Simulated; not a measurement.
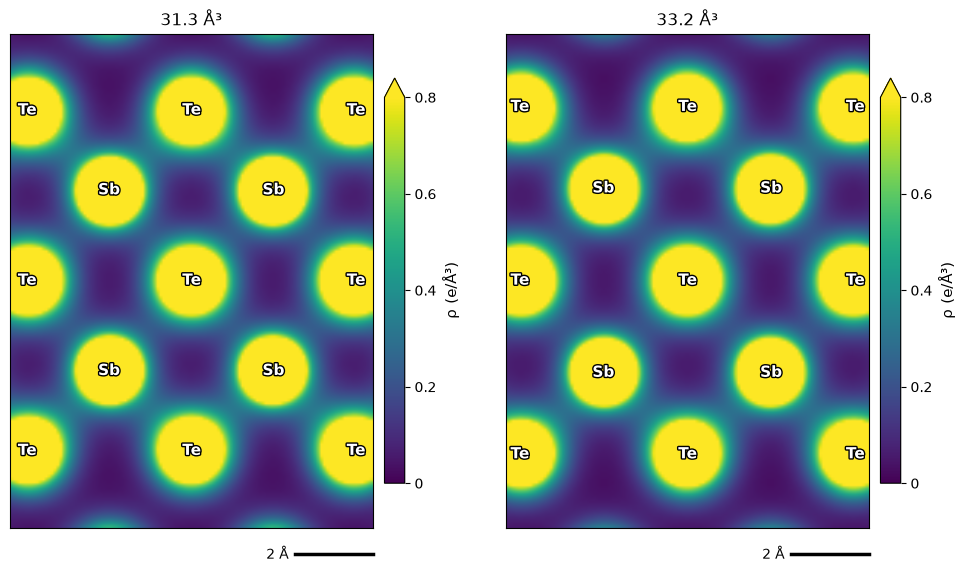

Sb$_{2}$Te$_{3}$. The valence electron density of cells scaled evenly to different volumes (given per atom above each panel), on the (111) plane of each (indices in the axes of the cell below), at one length scale and on one colour scale.

These are results of an electronic-structure code Kohn-Sham DFT of a periodic cell, PBEsol with D4, built-in PAW, not measurements.

Core electrons are frozen (PAW), and the valence fields are smoothed inside the atomic spheres.

The largest cell:

```xyz
5
Lattice="4.3201 0.0000 0.0000 -2.1601 1.2471 10.2863 2.1601 -3.7413 0.0000" Properties=species:S:1:pos:R:3 pbc="T T T"
Te    0.0000    0.0000    0.0000
Te    0.0000    0.0000    6.5668
Te    4.3201   -2.4942    3.7195
Sb    2.1601   -1.2471    8.2660
Sb    2.1601   -1.2471    2.0202
```

| volume (Å³/atom) | Sb–Te contact in the plane (Å) | ρ at its midpoint (e/Å³) | pressure (GPa) | 
| --- | --- | --- | --- |
| 31.33 | 2.959 | 0.330 | −0.4 | 
| 31.97 | 2.979 | ? | ? | 
| 33.25 | 3.018 | 0.304 | −3.3 | 

**Estimate the missing row, and compare with the calculation.**

Over the known rows ln ρ falls by 1.39 per Å of Sb–Te distance (the line through the two), which gives 0.321 e/Å³ at 2.979 Å; the calculation gives 0.321 e/Å³. For the pressure, a straight line in volume between the neighbouring rows gives −1.4 GPa; the calculation gives −1.4.

Cost: 3 timed runs behind this (PBEsol+D4 single point; inputs of 5 atoms) needed 12 to 14 s of wall time each, on 2 threads of Arm Neoverse V2. Launch command: `dft run input.yaml --threads 2 --pin off --max-ram 5120MiB --backend cpu --events-out ev --progress --plain --runs-dir out`. The hosts were shared, so the times are rough. The program was a development build.
